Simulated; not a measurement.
A periodic structure is given below.

```
CELL_PARAMETERS angstrom
4.39385 0.00000 0.00000
-2.19692 3.80519 0.00000
0.00000 0.00000 10.46269
ATOMIC_POSITIONS crystal
Ga 0.00000 0.00000 0.81440
Ga 0.66667 0.33333 0.47151
Ga 0.33333 0.66667 0.12862
Sb 0.33333 0.66667 0.90012
Sb 0.00000 0.00000 0.55723
Sb 0.66667 0.33333 0.21434
```

Say what kind of structure these coordinates give.

Its composition is GaSb. The atoms follow space group P3m1 (No. 156); the Bravais lattice is primitive hexagonal. Content of the cell: 3 Ga, 3 Sb (Z = 3). Ga is surrounded by four Sb in a distorted tetrahedral arrangement at 2.39 to 2.69 Å. The neighbours of Sb are four Ga in a distorted tetrahedral arrangement at 2.39 to 2.69 Å. The bonds build a three-dimensional framework.

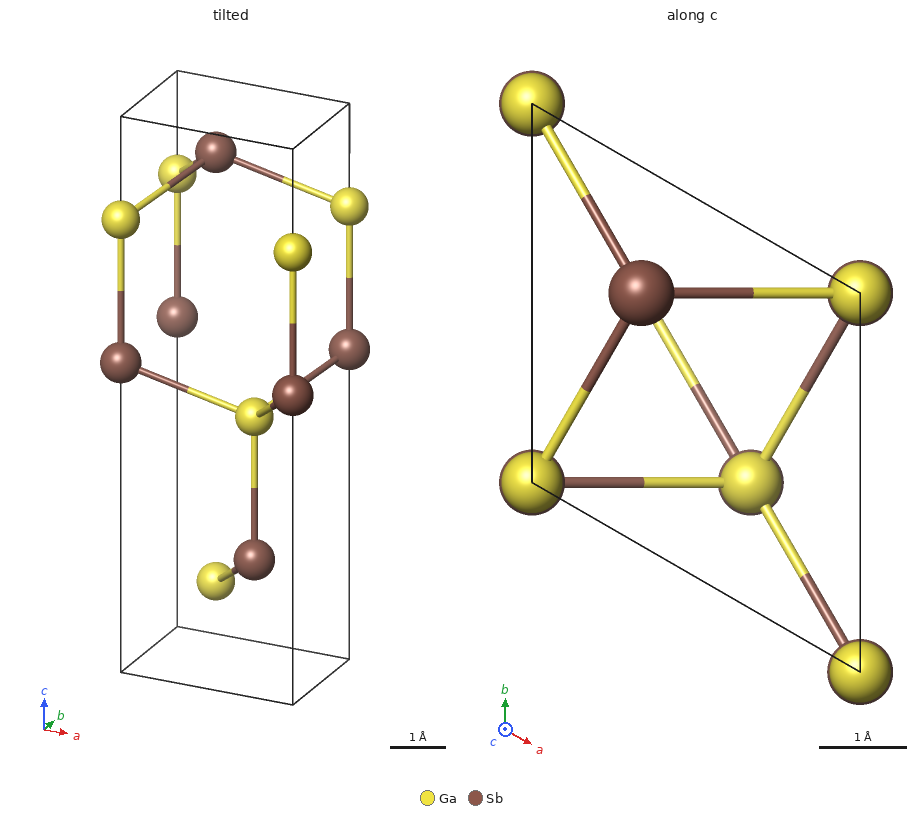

Crystal structure, ball-and-stick style, seen slightly off an axis and along the c axis. One conventional unit cell is framed, with atoms on its boundary repeated.

The initial geometry was a structure as deposited in the Crystallography Open Database. The crystal was then opened or pressed together across a cut. It was run through an electronic-structure code as a DFT input.

At this level of theory the run's own cell isn't at rest (forces up to 2.6 eV/Å), so its distances can differ from those at equilibrium, the more so the softer the solid.

Run time: a run of the PBE single point behind this (6 atoms in its input) needed 42 s (wall time) on 2 threads of Intel Xeon Platinum 8488C (Sapphire Rapids), with a peak memory of 1.2 GiB. Command: `dft run input.yaml --threads 2 --pin off --max-ram 5120MiB --backend cpu --events-out ev --progress --plain --runs-dir out`. The host was shared, and the program was a development build.
